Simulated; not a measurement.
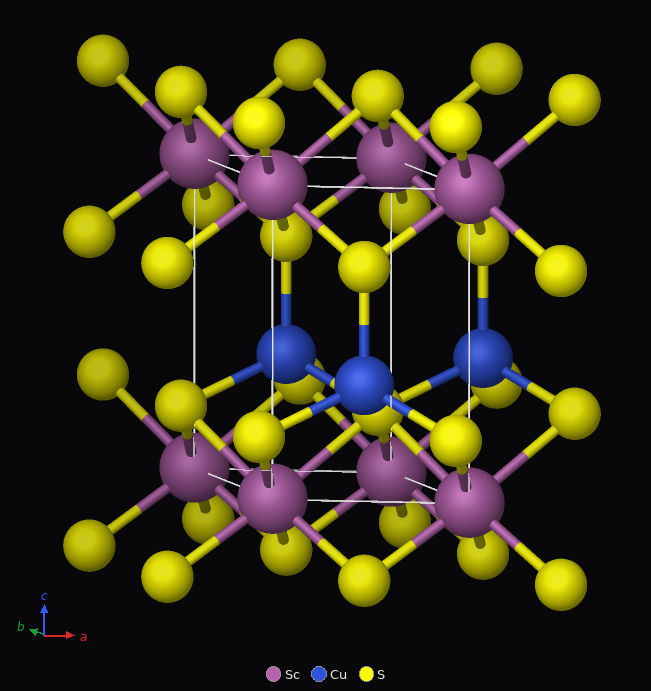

View slightly off an axis, drawn as a ball-and-stick model. Lines trace the edges of the conventional unit cell. Bonded atoms from the next cells complete the picture.

ScCuS$_{2}$, space group P3m1 (No. 156), a = 3.734 Å, b = 3.734 Å, c = 5.998 Å, α = 90.00°, β = 90.00°, γ = 120.00°. It goes back to a structure as deposited in the Crystallography Open Database. Earlier steps of the study may have refined or changed the cell and positions. It was run through an electronic-structure code as a DFT input.

This one geometry was computed with an electronic-structure code (DFT, plane waves, PAW) at six levels of theory: Hartree-Fock, PBE, r2SCAN, PBE0, LC-wPBE and dielectric-dependent PBE0 (fraction 1/eps_inf of PBE). It was relaxed beforehand with r2SCAN.

Question: Which level gives the highest pressure at this volume, and what does that say about its equilibrium volume?

Answer: Highest: Hartree-Fock (13.5 GPa), which points to the largest equilibrium volume. Lowest, with the smallest volume: LC-wPBE (-1.1 GPa). Levels within 0.5 GPa of each other can't be told apart.

Question: How does the band gap change with the level of theory?

Answer: PBE: a gap of 0.85 eV, indirect; r2SCAN: a gap of 1.08 eV, indirect; dielectric-dependent PBE0 (fraction 1/eps_inf of PBE): a gap of 1.46 eV, indirect; PBE0: a gap of 2.56 eV, indirect; LC-wPBE: a gap of 6.44 eV, indirect; Hartree-Fock: a gap of 8.82 eV, indirect.

Question: Collect the results in a table.

Answer:
| level | cutoff (eV) | k-mesh of the run's cell | gap (eV) | pressure (GPa) |
| --- | --- | --- | --- | --- |
| Hartree-Fock | 420 | 6×6×4 | 8.82 | 13.5 |
| PBE | 420 | 12×12×4 | 0.85 | 1.2 |
| r2SCAN | 500 | 12×12×4 | 1.08 | 0.0 |
| PBE0 | 420 | 6×6×4 | 2.56 | 0.8 |
| LC-wPBE | 420 | 6×6×4 | 6.44 | -1.1 |
| dielectric-dependent PBE0 (fraction 1/eps_inf of PBE) | 420 | 6×6×4 | 1.46 | 1.0 |

Gaps are taken on the k-mesh, the band path or extra points of each run.

Cost: 6 timed runs behind this (inputs of 4 atoms) took 5.8 s to 2.3 min of wall time each (median 77 s), on 2 threads (processor not recorded). For example: PBE band structure, 5.8 s; r2SCAN single point, 8.8 s; LC-wPBE single point, 63 s; PBE0 single point, 90 s. Launch command: `dft run input.yaml --threads 2 --pin off --max-ram 2211MiB --backend cpu --events-out ev --progress --plain --runs-dir out`. The times give a sense of scale, and aren't a controlled comparison. The program was a development build.
